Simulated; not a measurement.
```
CELL_PARAMETERS angstrom
3.30831 0.00000 0.00000
-1.65416 2.86508 0.00000
0.00000 0.00000 19.59888
ATOMIC_POSITIONS crystal
Mo 0.66667 0.33333 0.00013
Mo 0.33333 0.66667 0.33347
Mo 0.00000 0.00000 0.66680
Se 0.33333 0.66667 0.08459
Se 0.00000 0.00000 0.41792
Se 0.66667 0.33333 0.75125
Se 0.00000 0.00000 0.24895
Se 0.66667 0.33333 0.58228
Se 0.33333 0.66667 0.91561
```

Space group R3m; a cell that goes back to a database of computed crystals (as listed there, or changed since), not necessarily the ambient phase; started from the database structure prototype, which need not be the ambient phase; computed without spin polarisation.

Theory: DFT, r2SCAN+rVV10, plane waves, PAW.

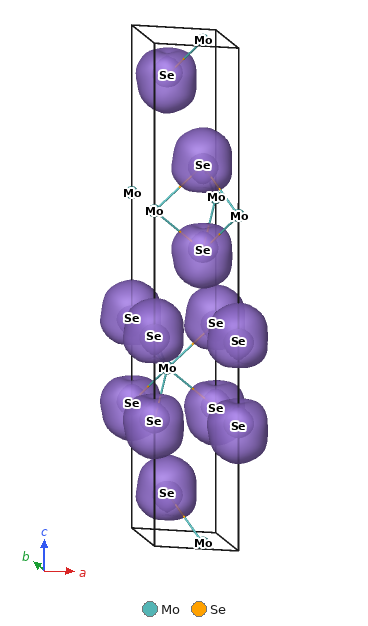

MoSe₂. Isosurface of the electron localisation function at 0.65 (purple), seen slightly off an axis. Only the valence region is drawn (cores and ρ < 0.01 e/Å³ removed). Sticks mark near contacts.

In a PAW calculation such maps are meaningful between the atoms, not at the nuclei.

**Identify the bonds, lone pairs and shells in this picture.**

The ELF exceeds this value in six regions wrapped around Se (the valence shell of each), counted in one cell of 9 atoms. Regions shared between cells count once. Along the contacts the grid gives the following. Mo–Se (2.53 Å): the ELF is about 0.50 at the midpoint.

**Does the calculation make it a metal, or give it a gap?**

It is gapped, with a Kohn–Sham gap of 1.1 eV at the computed k-points (the band edges may lie off the mesh, which would make the gap smaller).

The r2SCAN+rVV10 relaxation behind this (3 atoms in its input) took 2.1 min (wall time) on 2 threads of Arm Neoverse V1, with a peak memory of 0.62 GiB. Command: `dft run input.yaml --threads 2 --pin off --max-ram 2211MiB --backend cpu --events-out ev --progress --plain --runs-dir out`. The host was shared with other jobs. The program was a development build.
